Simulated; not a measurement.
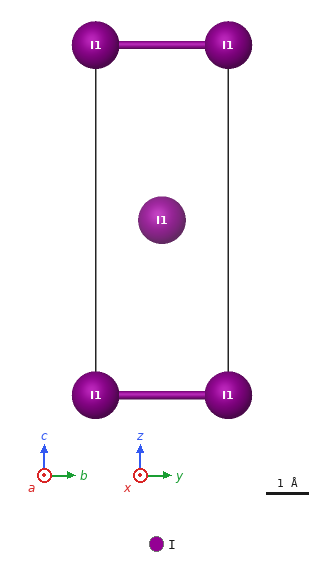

A scan of crystalline I (I4/mmm): the ratio of the cell's length along z to its lengths across, counted as 1 for the reference, is changed at fixed volume (a c/a path), with the atoms kept at their fractional coordinates. x, y and z are the Cartesian axes of the input. The picture shows the reference cell. A ball-and-stick model of the conventional cell (2 times the calculation's cell), repeated 1 × 1 × 1 with one cell outlined, seen along the a axis. Lengths and directions refer to the drawn axes.

Computed with DFT LDA, scalar-relativistic, plane waves, PAW. (plane-wave cutoff 420 eV; k-point mesh 22 × 22 × 22; occupations gaussian; smearing width 0.15 eV; no spin polarisation). Energies (free energies at the smearing named) are counted from the cell as listed in its source, which wasn't relaxed.

Input
```yaml
crystal:
  lattice:
    - [-1.617456, 1.617456, 4.264808]
    - [1.617456, -1.617456, 4.264808]
    - [1.617456, 1.617456, -4.264808]
  atoms:
    - { symbol: I, position: [0.0, 0.0, 0.0] }
basis:
  ecutwfc: 420
kpoints:
  mp_grid: { grid: [22, 22, 22] }
hamiltonian:
  xc: lda
scf:
  occupations: { method: gaussian, width: 0.15 }
output:
  forces: true
  stress: true
  eigenvalues: true
```

What energies does the calculation give (the relative ratio: 0.85, 0.92, 1.00, 1.10, 1.20)?

```csv
axial ratio over its reference value,energy change (meV/atom)
0.85,120.1
0.92,46.1
1.00,0.0
1.10,−1.3
1.20,59.3
```

The lowest computed point lies at the relative ratio 1.10 (−1.3 meV/atom). The end points stand at 120.1 meV/atom (0.85) and 59.3 meV/atom (1.20). The unrelaxed reference is under a pressure of −2.3 GPa. The distortion keeps the space group I4/mmm. At the relative ratio 1.20 the cell of the drawing goes a 3.235 → 3.044 Å, b 3.235 → 3.044 Å, c 8.530 → 9.632 Å.

Limits of the set-up: an odd number of electrons was run without spin polarisation, which fails if the electron would localise.

Run times: 5 of the runs behind this (LDA single point) took 38 to 56 s of wall time each (median 41 s), on one thread (processor not recorded). The program was a development build.
